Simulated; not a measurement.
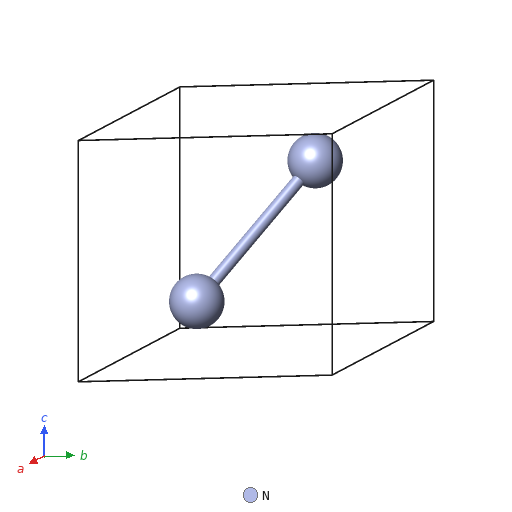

System: N, space group P6_3/mmc (No. 194). The picture shows the conventional cell.

The given structure:
```cif
data_structure
_symmetry_space_group_name_H-M 'P 1'
_symmetry_Int_Tables_number 1
_cell_length_a 2.5195
_cell_length_b 2.5195
_cell_length_c 2.4460
_cell_angle_alpha 90.000
_cell_angle_beta 90.000
_cell_angle_gamma 120.000
_cell_volume 13.45
loop_
_atom_site_label
_atom_site_type_symbol
_atom_site_fract_x
_atom_site_fract_y
_atom_site_fract_z
_atom_site_occupancy
N1 N 0.66667 0.33333 0.25000 1
N2 N 0.33333 0.66667 0.75000 1
```

Computed with an electronic-structure code: periodic Kohn-Sham DFT of a crystal at fixed atoms, scaled to the stated factor times the given cell; pressure positive in compression. Level: r2SCAN.

```csv
setting,value
method,frozen-core PAW
relativity,scalar
k mesh,16×16×15
occupations,Fermi–Dirac
smearing width,0.05 eV
wave cutoff,500 eV
PAW set,soft_2
```

V(given) is 6.72 Å³/atom.

What does the calculation give for the pressure and largest field gradient Vzz against V/V(given)? The V/V(given) takes the values 0.950, 0.975, 1.000, 1.025, 1.050.

The pressure falls from 19.6 GPa at V/V(given) 0.950 to −3.9 GPa at 1.050, and changes sign near 1.030. The largest field gradient Vzz falls from 2.657 1e21 V/m² at V/V(given) 0.950 to 2.447 1e21 V/m² at 1.050. The volume at zero pressure from a fit of the pressures is 6.92 Å³/atom. The bulk modulus from that fit is 210 GPa.

```json
{"V/V(given)": "0.950", "pressure (GPa)": "19.6", "largest field gradient Vzz (1e21 V/m²)": "2.657"}
{"V/V(given)": "0.975", "pressure (GPa)": "12.7", "largest field gradient Vzz (1e21 V/m²)": "2.602"}
{"V/V(given)": "1.000", "pressure (GPa)": "6.5", "largest field gradient Vzz (1e21 V/m²)": "2.543"}
{"V/V(given)": "1.025", "pressure (GPa)": "1.1", "largest field gradient Vzz (1e21 V/m²)": "2.487"}
{"V/V(given)": "1.050", "pressure (GPa)": "-3.9", "largest field gradient Vzz (1e21 V/m²)": "2.447"}
```

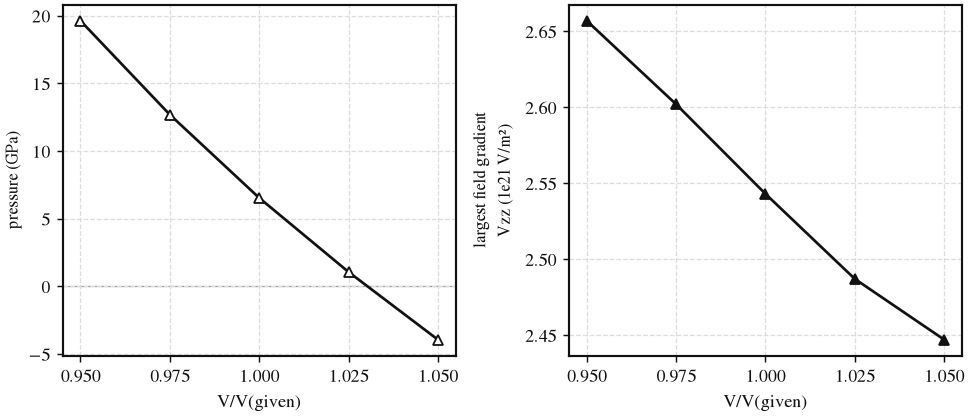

Limits of the calculation: PAW files made with PBE; no gap: field gradients move with the k mesh; the atomic fractions, and in a volume scan the shape, are frozen while scaling, which makes layered, chain and framework solids too stiff.

Run times: 5 timed runs behind this (inputs of 2 atoms) took 3.2 to 17 s of wall time each (median 3.7 s), on one thread (processor not recorded). Launch command: `dft run input.yaml --threads 1 --pin off --max-ram 2048MiB --backend cpu --events-out ev --progress --plain --runs-dir out`. The program was a development build.
